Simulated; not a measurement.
## Electronic structure of Al$_{3}$Cu in real space

```xyz
4
Lattice="3.9289 0.0000 0.0000 0.0000 3.9289 0.0000 0.0000 0.0000 3.9289" Properties=species:S:1:pos:R:3 pbc="T T T"
Al    0.0000    1.9644    1.9644
Al    1.9644    0.0000    1.9644
Al    1.9644    1.9644    0.0000
Cu    0.0000    0.0000    0.0000
```

Space group Pm-3m; a cell that goes back to a database of computed crystals (as listed there, or changed since), not necessarily the ambient phase; computed pressure about −5 GPa in this cell; computed without spin polarisation.

Level of theory: DFT LDA, scalar-relativistic, plane waves, PAW.

In a PAW calculation such maps are meaningful between the atoms, not at the nuclei.

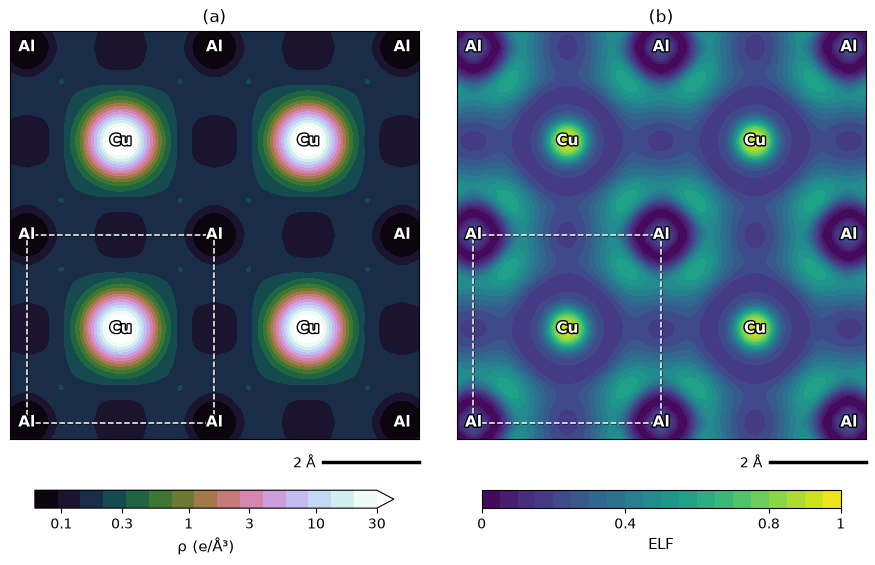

Figure 1. (a) valence electron density; (b) electron localisation function on the (100) plane of the conventional cell.

Q: Interpret the plot.

A: The plane passes through Al and Cu nuclei.
Al–Cu (2.78 Å): ρ at the midpoint is about 0.21 e/Å³; the ELF is about 0.40 at the midpoint.
Between the atoms the lowest density in this plane is 0.1 e/Å³.
The features right at Cu lie inside the PAW spheres, where the map follows smoothed inner orbitals and isn't to be read closely.

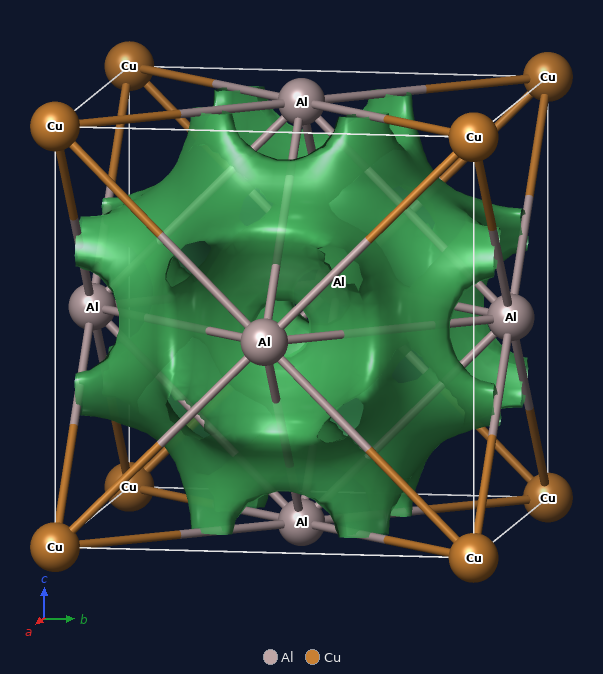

Figure 2. Isosurface of the ELF at 0.55 (green), seen slightly off an axis. Core shells and regions of very low density are left out. Sticks mark near contacts.

Q: Identify the bonds, lone pairs and shells in this picture.

A: At this value the surface marks out one network that runs through the whole crystal, counted in one cell of 4 atoms. Any copies at cell faces, edges or corners count once.


Al–Al (2.78 Å): the ELF peaks at about 0.65 between the atoms.

Q: Does the calculation make it a metal, or give it a gap?

A: It is gapless in this calculation (a metal or semimetal).

Q: What Bader charges does the calculation give?

A: Electrons move from Al towards Cu. Bader charges: Al +0.30 and Cu −0.89 e.

The LDA single point behind this (4 atoms in its input) took 44 s of wall time on one thread of Arm Neoverse V1, with a peak memory of 0.42 GiB. Launch command: `dft run input.yaml --threads 1 --pin off --max-ram 2560MiB --backend cpu --events-out ev --progress --plain --runs-dir out`. The host was shared, and the program was a development build.
